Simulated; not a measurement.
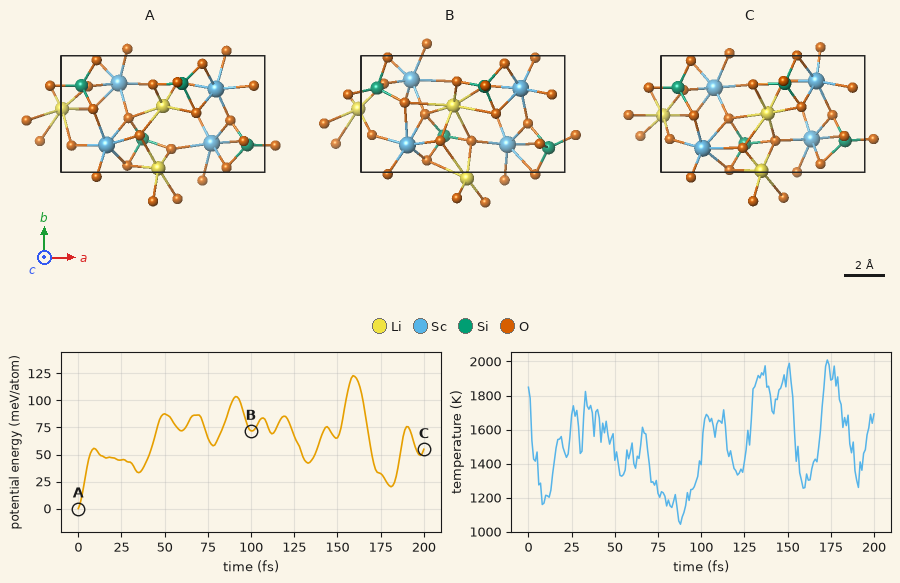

First-principles dynamics of LiScSiO4 with a Li vacancy (27 atoms in the cell), 200 fs long. It starts from the last geometry of an earlier run, with fresh velocities. Frames (A at 0 fs, B at 100 fs, C at 200 fs) and the history of the run. The picture is a ball-and-stick view of the simulation cell, seen along the c axis. Bonds to atoms that aren't drawn are left out.

The calculation used DFT LDA, scalar-relativistic, plane waves, PAW. Set-up: plane-wave cutoff 250 eV; k-point mesh 1 × 2 × 2; Fermi-Dirac smearing 0.05 eV; Langevin thermostat (NVT); set temperature 1920 K; time step 1 fs; friction 0.02 per fs.

Input
```yaml
crystal:
  lattice:
    - [10.389264, 0.0, 0.0]
    - [0.0, 5.948395, 0.0]
    - [0.0, 0.0, 4.801035]
  atoms:
    - { symbol: Li, position: [0.00461039, 0.54423223, 0.01154188] }
    - { symbol: Li, position: [0.47737218, 0.03527973, 0.46496228] }
    - { symbol: Li, position: [0.50104107, 0.56885503, 0.46910103] }
    - { symbol: Sc, position: [0.28441326, 0.76512535, 0.01528735] }
    - { symbol: Sc, position: [0.73938609, 0.24987515, 1.01040472] }
    - { symbol: Sc, position: [0.22387025, 0.23563989, 0.50356917] }
    - { symbol: Sc, position: [0.76038847, 0.71436092, 0.48509517] }
    - { symbol: Si, position: [0.10073137, 0.74493735, 0.57284167] }
    - { symbol: Si, position: [0.9142016, 0.23665888, 0.44125324] }
    - { symbol: Si, position: [0.4003849, 0.28666222, 0.05390535] }
    - { symbol: Si, position: [0.59385942, 0.76121648, 0.92643716] }
    - { symbol: O, position: [0.1324467, 0.73744297, 0.25304288] }
    - { symbol: O, position: [0.89665051, 0.26904743, 0.77488058] }
    - { symbol: O, position: [0.38633062, 0.3180388, 0.72783336] }
    - { symbol: O, position: [0.57162031, 0.77319322, 0.25547535] }
    - { symbol: O, position: [0.45143021, 0.75324747, 0.77212654] }
    - { symbol: O, position: [0.54102819, 0.20100291, 0.13183873] }
    - { symbol: O, position: [0.05209877, 0.23034945, 0.30302144] }
    - { symbol: O, position: [0.94648328, 0.7428338, 0.62502743] }
    - { symbol: O, position: [0.17472836, 0.96253088, 0.70896931] }
    - { symbol: O, position: [0.83097242, 0.44513286, 0.32205057] }
    - { symbol: O, position: [0.32575331, 0.05858539, 0.2027663] }
    - { symbol: O, position: [0.66350827, 0.50968654, 0.79366874] }
    - { symbol: O, position: [0.81213009, 0.04143026, 0.32812257] }
    - { symbol: O, position: [0.15768693, 0.54322544, 0.75523107] }
    - { symbol: O, position: [0.69402336, 0.93062795, 0.79896798] }
    - { symbol: O, position: [0.33172007, 0.465869, 0.2399967] }
basis:
  ecutwfc: 250.0
kpoints:
  mp_grid: { grid: [1, 2, 2] }
hamiltonian:
  xc: lda
scf:
  occupations: { method: fermi_dirac, width: 0.05 }
  lower_state_search: "off"
  max_iter: 89
md:
  timestep: 1
  n_steps: 200
  ensemble: nvt_langevin
  temperature: 1920.0
  initial_velocities: maxwell_boltzmann
  seed: 691262
  friction: 0.02
```

Command:
```bash
dft run input.yaml --threads 1 --pin off --max-ram 3072MiB --backend cpu --events-out ev --progress --plain --runs-dir out
```

**Describe the run.**

The mean temperature in the second half is 1629 K (standard deviation 214 K). The potential energy in the second half lies on average 66.7 meV per atom above the first frame. In the second half of the run the atoms are, in the root-mean-square, this far from where they began (common drift taken out): Li 0.49 Å, O 0.40 Å, Sc 0.29 Å, Si 0.25 Å. Against the typical shortest distance between atoms in the first frame, about 1.6 Å these are wide excursions, but the first-neighbour bonds of the start all hold: the network flexes, or its layers or units shift against each other, without breaking. The plane-wave cutoff is below what these potentials need, so energies and forces are off.

Limits of the set-up: the cell has an odd number of electrons but was run without spin polarisation; the k-point mesh may be coarse for a cell with partly filled bands; the cutoff lies below the recommended one; the periodic images lie only 4.8 Å apart, so the values are limited by the cell's size.

The run took 8.2 min on 1 thread of Intel(R) Xeon(R) 6975P-C (Granite Rapids), on a shared host, peak memory 0.67 GiB.
